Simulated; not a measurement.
**Geometry relaxation of TiPbO₃ (part 3 of 3)**

TiPbO₃ (slab, 15 atoms in the cell); DFT PBEsol, scalar-relativistic, plane waves, PAW, no spin polarisation; cutoff 420 eV, 7×5×1 k-mesh, Gaussian smearing of 0.05 eV. The structure derives from an entry of the Crystallography Open Database. The input holds or restrains some coordinates. Forces given for the steps count only the free coordinates. It belongs to a series of runs on one base structure; here: clean slab, lower half held.

Geometry of the input (Å; fractional positions):
```
3.9193  0.0000  0.0000
0.0000  5.5428  0.0000
0.0000  0.0000  23.9285
O  0.5000  0.2500  0.3552
O  0.5000  0.7500  0.3552
Ti 0.5000  0.0000  0.4131
Pb 0.0000  0.5000  0.4131
O  0.0000  0.0000  0.4131
O  0.5000  0.7500  0.4710
O  0.5000  0.2500  0.4710
Ti 0.5000  0.5000  0.5290
Pb 0.0000  0.0000  0.5290
O  0.0000  0.5000  0.5290
O  0.5000  0.2500  0.5869
O  0.5000  0.7500  0.5869
Ti 0.5000  0.0000  0.6448
Pb 0.0000  0.5000  0.6448
O  0.0000  0.0000  0.6448
```

Output, continued:
```
  k-point 2: bands = ["-58.0293", "-57.8379", "-55.7754", "-34.5718", "-34.4717", "-34.4538", "-34.4356", "-34.2615", "-34.1308", "-32.2527", "-32.2368", "-32.1764", "-19.6422", "-18.9957", "-18.9355", "-18.8426", "-18.6579", "-18.2834", "-17.8557", "-17.4314", "-17.4004", "-17.3893", "-17.2823", "-17.1220", "-17.0132", "-17.0028", "-16.9418", "-16.8261", "-16.4071", "-15.6493", "-15.6361", "-15.5969", "-15.5845", "-15.5605", "-14.8103", "-14.5579", "-9.2856", "-8.8985", "-7.5103", "-6.2360", "-5.8944", "-5.8250", "-5.5282", "-5.3143", "-5.2485", "-4.6201", "-4.5850", "-4.4826", "-4.3214", "-4.2789", "-4.2775", "-4.0461", "-3.9160", "-3.7967", "-3.4159", "-3.1595", "-2.5909", "-2.2557", "-1.9476", "-1.8452", "-0.6310", "-0.5567", "-0.5173", "-0.1358", "-0.0877", "0.2809", "0.8236", "0.9748", "1.0942", "1.1687", "1.5793", "1.6134", "1.8616", "2.0242", "2.4418", "2.8579", "2.9707", "3.1518", "3.2889", "3.3069", "3.5832"]
  k-point 11: bands = ["-58.0280", "-57.8366", "-55.7740", "-34.5689", "-34.4971", "-34.4683", "-34.4508", "-34.2585", "-34.1869", "-32.3300", "-32.2333", "-32.1728", "-19.2598", "-19.0483", "-18.8339", "-18.7983", "-18.7260", "-17.9254", "-17.4845", "-17.3966", "-17.3473", "-17.2501", "-17.1420", "-17.1174", "-16.9678", "-16.9120", "-16.8205", "-16.7632", "-16.2489", "-15.6654", "-15.6569", "-15.6083", "-15.5948", "-15.5125", "-14.6387", "-14.4692", "-9.5253", "-9.2644", "-8.0252", "-6.7163", "-6.4273", "-5.9412", "-5.8364", "-5.7268", "-5.5591", "-5.2462", "-5.2279", "-4.8760", "-4.6764", "-4.5243", "-4.4235", "-4.2724", "-3.9949", "-3.7167", "-3.6098", "-3.2463", "-2.8928", "-2.7786", "-2.5614", "-2.0103", "-1.0283", "-0.7079", "-0.2646", "-0.1304", "-0.0407", "0.1138", "0.8016", "1.0508", "1.2801", "1.4652", "1.7385", "1.8673", "1.9998", "2.3976", "2.8062", "3.0478", "3.2190", "3.2801", "3.7225", "3.7508", "4.0136"]
--- Relaxed structure (9 steps of the walk, 8 accepted, 0 SCFs on fresh bases) ---
  F+E_penalty+E_count = -47739.32902349 eV   max|allowed force component| = 1.756e-2 eV/Å
  atoms:
    - { symbol: O, position: [0.5, 0.25, 0.3552255356] }
    - { symbol: O, position: [0.5, 0.75, 0.3552255356] }
    - { symbol: Ti, position: [0.5, 0.0, 0.4131353214] }
    - { symbol: Pb, position: [0.0, 0.5, 0.4131353214] }
    - { symbol: O, position: [0.0, 0.0, 0.4131353214] }
    - { symbol: O, position: [0.5, 0.75, 0.4710451071000001] }
    - { symbol: O, position: [0.5, 0.25, 0.4710451071000001] }
    - { symbol: Ti, position: [0.5, 0.5, 0.5218055584833025] }
    - { symbol: Pb, position: [0.0, 0.0, 0.5117411180243991] }
    - { symbol: O, position: [0.0, 0.5, 0.5385745403370459] }
    - { symbol: O, position: [0.5, 0.2627526052971305, 0.5941830485987271] }
    - { symbol: O, position: [0.5, 0.7372473947028695, 0.5941830485987271] }
    - { symbol: Ti, position: [0.5, 0.0, 0.6365153359457687] }
    - { symbol: Pb, position: [0.0, 0.5, 0.63614881718425] }
    - { symbol: O, position: [0.0, 0.0, 0.6568505480185808] }
```

Trajectory as extended XYZ (Å, eV, eV/Å), 9 frames, from step=1 to step=9:
```
15
Lattice="3.9193 0.0000 0.0000 0.0000 5.5428 0.0000 0.0000 0.0000 23.9285" Properties=species:S:1:pos:R:3:forces:R:3 step=1 energy=-47737.22774
O     1.9597    1.3857    8.5000    0.0000  -0.4837   1.7689
O     1.9597    4.1571    8.5000    0.0000   0.4837   1.7689
Ti    1.9597    0.0000    9.8857    0.0000   0.0000  -4.4376
Pb    0.0000    2.7714    9.8857    0.0000   0.0000  -2.4244
O     0.0000    0.0000    9.8857    0.0000   0.0000   1.4056
O     1.9597    4.1571   11.2714    0.0000  -1.0443   2.0842
O     1.9597    1.3857   11.2714    0.0000   1.0443   2.0842
Ti    1.9597    2.7714   12.6571    0.0000   0.0000  -3.2202
Pb    0.0000    0.0000   12.6571    0.0000   0.0000  -1.7711
O     0.0000    2.7714   12.6571    0.0000   0.0000   1.1091
O     1.9597    1.3857   14.0428    0.0000  -1.2088   2.1245
O     1.9597    4.1571   14.0428    0.0000   1.2088   2.1245
Ti    1.9597    0.0000   15.4285    0.0000   0.0000  -4.3660
Pb    0.0000    2.7714   15.4285    0.0000   0.0000  -0.1217
O     0.0000    0.0000   15.4285    0.0000   0.0000   1.8717
15
Lattice="3.9193 0.0000 0.0000 0.0000 5.5428 0.0000 0.0000 0.0000 23.9285" Properties=species:S:1:pos:R:3:forces:R:3 step=2 energy=-47738.30200
O     1.9597    1.3857    8.5000    0.0000  -0.5572   2.0013
O     1.9597    4.1571    8.5000    0.0000   0.5572   2.0013
Ti    1.9597    0.0000    9.8857    0.0000   0.0000  -5.9084
Pb    0.0000    2.7714    9.8857    0.0000   0.0000  -2.9757
O     0.0000    0.0000    9.8857    0.0000   0.0000   1.9719
O     1.9597    4.1571   11.2714    0.0000  -1.0606   2.2499
O     1.9597    1.3857   11.2714    0.0000   1.0606   2.2499
Ti    1.9597    2.7714   12.6152    0.0000   0.0000  -2.4012
Pb    0.0000    0.0000   12.4612    0.0000   0.0000  -1.2088
O     0.0000    2.7714   12.7174    0.0000   0.0000   0.9060
O     1.9597    1.4028   14.0591    0.0000  -1.2240   1.9046
O     1.9597    4.1399   14.0591    0.0000   1.2240   1.9046
Ti    1.9597    0.0000   15.3283    0.0000   0.0000  -3.7943
Pb    0.0000    2.7714   15.4200    0.0000   0.0000  -0.2251
O     0.0000    0.0000   15.5280    0.0000   0.0000   1.3219
15
Lattice="3.9193 0.0000 0.0000 0.0000 5.5428 0.0000 0.0000 0.0000 23.9285" Properties=species:S:1:pos:R:3:forces:R:3 step=3 energy=-47738.87942
O     1.9597    1.3857    8.5000    0.0000  -0.7099   2.5335
O     1.9597    4.1571    8.5000    0.0000   0.7099   2.5335
Ti    1.9597    0.0000    9.8857    0.0000   0.0000  -7.8646
Pb    0.0000    2.7714    9.8857    0.0000   0.0000  -3.8015
O     0.0000    0.0000    9.8857    0.0000   0.0000   2.4465
O     1.9597    4.1571   11.2714    0.0000  -1.2288   2.6614
O     1.9597    1.3857   11.2714    0.0000   1.2288   2.6614
Ti    1.9597    2.7714   12.5389    0.0000   0.0000  -1.2689
Pb    0.0000    0.0000   12.3592    0.0000   0.0000  -0.9724
O     0.0000    2.7714   12.7813    0.0000   0.0000   0.8770
O     1.9597    1.3558   14.1396    0.0000   2.5240  -1.7845
O     1.9597    4.1870   14.1396    0.0000  -2.5240  -1.7845
Ti    1.9597    0.0000   15.1334    0.0000   0.0000   3.4319
Pb    0.0000    2.7714   15.3930    0.0000   0.0000   0.0125
O     0.0000    0.0000   15.6052    0.0000   0.0000   0.3195
15
Lattice="3.9193 0.0000 0.0000 0.0000 5.5428 0.0000 0.0000 0.0000 23.9285" Properties=species:S:1:pos:R:3:forces:R:3 step=4 energy=-47739.18889
O     1.9597    1.3857    8.5000    0.0000  -0.7954   2.7883
O     1.9597    4.1571    8.5000    0.0000   0.7954   2.7883
Ti    1.9597    0.0000    9.8857    0.0000   0.0000  -9.0612
Pb    0.0000    2.7714    9.8857    0.0000   0.0000  -4.1299
O     0.0000    0.0000    9.8857    0.0000   0.0000   2.0084
O     1.9597    4.1571   11.2714    0.0000  -0.9493   2.1138
O     1.9597    1.3857   11.2714    0.0000   0.9493   2.1138
Ti    1.9597    2.7714   12.4962    0.0000   0.0000   0.6637
Pb    0.0000    0.0000   12.1639    0.0000   0.0000   1.0803
O     0.0000    2.7714   12.9023    0.0000   0.0000  -0.0299
O     1.9597    1.4232   14.1409    0.0000  -0.2779   0.4391
O     1.9597    4.1195   14.1409    0.0000   0.2779   0.4391
Ti    1.9597    0.0000   15.2013    0.0000   0.0000  -0.4049
Pb    0.0000    2.7714   15.4044    0.0000   0.0000  -0.6009
O     0.0000    0.0000   15.7659    0.0000   0.0000  -0.2080
15
Lattice="3.9193 0.0000 0.0000 0.0000 5.5428 0.0000 0.0000 0.0000 23.9285" Properties=species:S:1:pos:R:3:forces:R:3 step=5 energy=-47739.28575
O     1.9597    1.3857    8.5000    0.0000  -0.7840   2.7822
O     1.9597    4.1571    8.5000    0.0000   0.7840   2.7822
Ti    1.9597    0.0000    9.8857    0.0000   0.0000  -8.7957
Pb    0.0000    2.7714    9.8857    0.0000   0.0000  -4.0925
O     0.0000    0.0000    9.8857    0.0000   0.0000   2.3654
O     1.9597    4.1571   11.2714    0.0000  -1.0870   2.4906
O     1.9597    1.3857   11.2714    0.0000   1.0870   2.4906
Ti    1.9597    2.7714   12.5161    0.0000   0.0000  -0.4754
Pb    0.0000    0.0000   12.2395    0.0000   0.0000   0.0501
O     0.0000    2.7714   12.8680    0.0000   0.0000   0.2535
O     1.9597    1.4226   14.1542    0.0000  -0.0100   0.2866
O     1.9597    4.1201   14.1542    0.0000   0.0100   0.2866
Ti    1.9597    0.0000   15.2166    0.0000   0.0000  -0.1646
Pb    0.0000    2.7714   15.2776    0.0000   0.0000  -0.1186
O     0.0000    0.0000   15.7380    0.0000   0.0000  -0.1407
15
Lattice="3.9193 0.0000 0.0000 0.0000 5.5428 0.0000 0.0000 0.0000 23.9285" Properties=species:S:1:pos:R:3:forces:R:3 step=6 energy=-47739.31806
O     1.9597    1.3857    8.5000    0.0000  -0.8042   2.8972
O     1.9597    4.1571    8.5000    0.0000   0.8042   2.8972
Ti    1.9597    0.0000    9.8857    0.0000   0.0000  -9.0532
Pb    0.0000    2.7714    9.8857    0.0000   0.0000  -4.2033
O     0.0000    0.0000    9.8857    0.0000   0.0000   2.4514
O     1.9597    4.1571   11.2714    0.0000  -1.1118   2.6481
O     1.9597    1.3857   11.2714    0.0000   1.1118   2.6481
Ti    1.9597    2.7714   12.5046    0.0000   0.0000  -0.2952
Pb    0.0000    0.0000   12.2487    0.0000   0.0000  -0.0221
O     0.0000    2.7714   12.8930    0.0000   0.0000   0.0904
O     1.9597    1.4370   14.2056    0.0000   0.1721   0.0691
O     1.9597    4.1058   14.2056    0.0000  -0.1721   0.0691
Ti    1.9597    0.0000   15.2376    0.0000   0.0000  -0.0600
Pb    0.0000    2.7714   15.2613    0.0000   0.0000  -0.1835
O     0.0000    0.0000   15.7178    0.0000   0.0000   0.0468
15
Lattice="3.9193 0.0000 0.0000 0.0000 5.5428 0.0000 0.0000 0.0000 23.9285" Properties=species:S:1:pos:R:3:forces:R:3 step=7 energy=-47739.27475 accepted=F
O     1.9597    1.3857    8.5000    0.0000  -0.8252   3.0421
O     1.9597    4.1571    8.5000    0.0000   0.8252   3.0421
Ti    1.9597    0.0000    9.8857    0.0000   0.0000  -9.4515
Pb    0.0000    2.7714    9.8857    0.0000   0.0000  -4.4343
O     0.0000    0.0000    9.8857    0.0000   0.0000   2.5560
O     1.9597    4.1571   11.2714    0.0000  -0.9151   2.5673
O     1.9597    1.3857   11.2714    0.0000   0.9151   2.5673
Ti    1.9597    2.7714   12.4641    0.0000   0.0000   0.4324
Pb    0.0000    0.0000   12.2521    0.0000   0.0000  -0.0451
O     0.0000    2.7714   12.8924    0.0000   0.0000  -0.3457
O     1.9597    1.4784   14.2726    0.0000   0.0417  -0.5420
O     1.9597    4.0644   14.2726    0.0000  -0.0417  -0.5420
Ti    1.9597    0.0000   15.2468    0.0000   0.0000   0.2711
Pb    0.0000    2.7714   15.1586    0.0000   0.0000   0.6684
O     0.0000    0.0000   15.7003    0.0000   0.0000   0.2127
15
Lattice="3.9193 0.0000 0.0000 0.0000 5.5428 0.0000 0.0000 0.0000 23.9285" Properties=species:S:1:pos:R:3:forces:R:3 step=8 energy=-47739.32871
O     1.9597    1.3857    8.5000    0.0000  -0.8121   2.9475
O     1.9597    4.1571    8.5000    0.0000   0.8121   2.9475
Ti    1.9597    0.0000    9.8857    0.0000   0.0000  -9.2020
Pb    0.0000    2.7714    9.8857    0.0000   0.0000  -4.2923
O     0.0000    0.0000    9.8857    0.0000   0.0000   2.4871
O     1.9597    4.1571   11.2714    0.0000  -1.0079   2.5745
O     1.9597    1.3857   11.2714    0.0000   1.0079   2.5745
Ti    1.9597    2.7714   12.4864    0.0000   0.0000  -0.0033
Pb    0.0000    0.0000   12.2488    0.0000   0.0000  -0.0342
O     0.0000    2.7714   12.8910    0.0000   0.0000  -0.0291
O     1.9597    1.4549   14.2132    0.0000   0.0312   0.0002
O     1.9597    4.0878   14.2132    0.0000  -0.0312   0.0002
Ti    1.9597    0.0000   15.2259    0.0000   0.0000   0.0484
Pb    0.0000    2.7714   15.2267    0.0000   0.0000  -0.0124
O     0.0000    0.0000   15.7151    0.0000   0.0000  -0.0067
15
Lattice="3.9193 0.0000 0.0000 0.0000 5.5428 0.0000 0.0000 0.0000 23.9285" Properties=species:S:1:pos:R:3:forces:R:3 step=9 energy=-47739.32902
O     1.9597    1.3857    8.5000    0.0000  -0.8157   2.9542
O     1.9597    4.1571    8.5000    0.0000   0.8157   2.9542
Ti    1.9597    0.0000    9.8857    0.0000   0.0000  -9.2292
Pb    0.0000    2.7714    9.8857    0.0000   0.0000  -4.3014
O     0.0000    0.0000    9.8857    0.0000   0.0000   2.4818
O     1.9597    4.1571   11.2714    0.0000  -1.0072   2.5735
O     1.9597    1.3857   11.2714    0.0000   1.0072   2.5735
Ti    1.9597    2.7714   12.4860    0.0000   0.0000   0.0096
Pb    0.0000    0.0000   12.2452    0.0000   0.0000  -0.0026
O     0.0000    2.7714   12.8873    0.0000   0.0000  -0.0176
O     1.9597    1.4564   14.2179    0.0000   0.0137  -0.0091
O     1.9597    4.0864   14.2179    0.0000  -0.0137  -0.0091
Ti    1.9597    0.0000   15.2308    0.0000   0.0000   0.0035
Pb    0.0000    2.7714   15.2221    0.0000   0.0000   0.0104
O     0.0000    0.0000   15.7174    0.0000   0.0000   0.0084
```

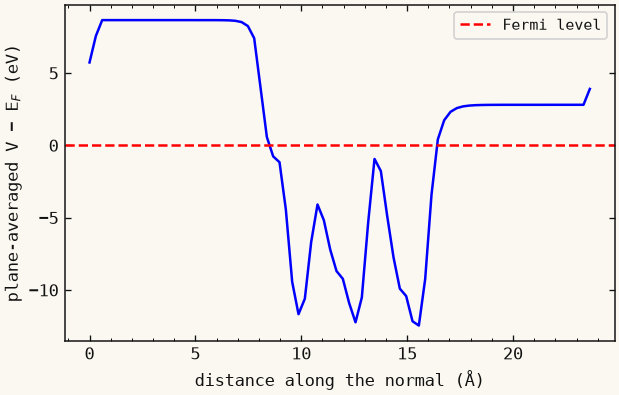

Figure 1. Plane average of the electrostatic potential energy of an electron across the cell, from the Fermi level. The vacuum level lies 2.80 eV above the Fermi level on the upper side and 8.65 eV on the lower.

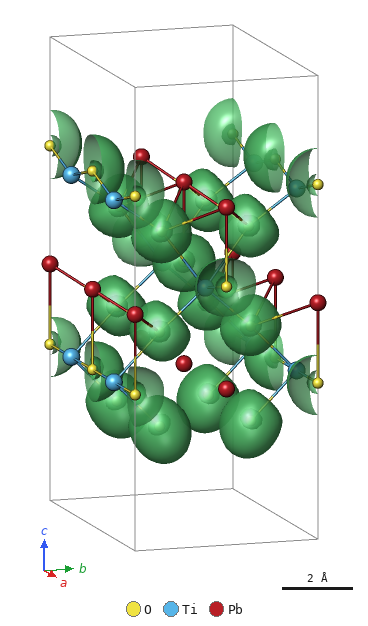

Figure 2. Isosurface of the ELF at 0.65 (green), seen slightly off an axis. Only the valence region is drawn (cores and ρ < 0.01 e/Å³ removed). Sticks mark near contacts. Along the contacts the grid gives the following. Ti–O (1.77 Å): the ELF is about 0.30 at the midpoint; no shared pair; the contact is polar. Pb–O (2.33 Å): the ELF peaks at about 0.80 in the valence shell of O, 0.6 Å from its nucleus, and drops to about 0.20 between the two atoms; no shared pair; the contact is polar. The fields are those of the smooth PAW valence density.

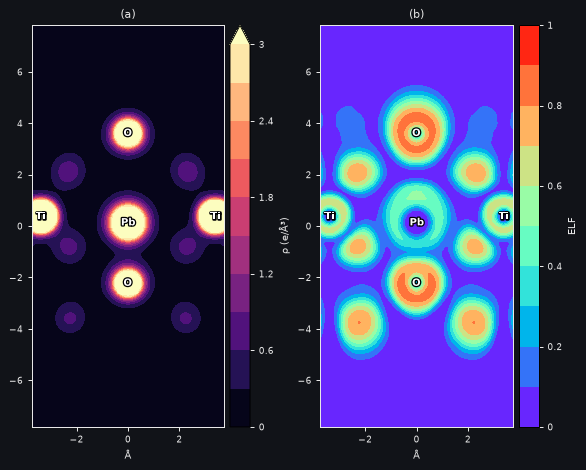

Figure 3. (a) valence pseudo-density; (b) electron localisation function on the (110) plane of the calculation cell, a cut from vacuum to vacuum. Atoms in the plane: O, Ti and Pb. Pb–O (2.36 Å): ρ is about 0.45 e/Å³ halfway; the ELF peaks at about 0.75 in the valence shell of O, 0.6 Å from its nucleus, and drops to about 0.20 between the two atoms; no shared pair; the contact is polar. The density dies away to nearly zero in the vacuum. The strong features right at Ti lie inside the PAW spheres (semicore, d or f shells) and say nothing about bonding.

Run time: a run of the PBEsol relaxation behind this (15 atoms in its input) took 12 min of wall time on 2 threads of Intel Xeon at 2.5 GHz (Skylake/Cascade Lake), with a peak memory of 1.1 GiB. Launch command: `dft run input.yaml --threads 2 --pin off --max-ram 5120MiB --backend cpu --events-out ev --progress --plain --runs-dir out`. The host was shared, and the program was a development build.
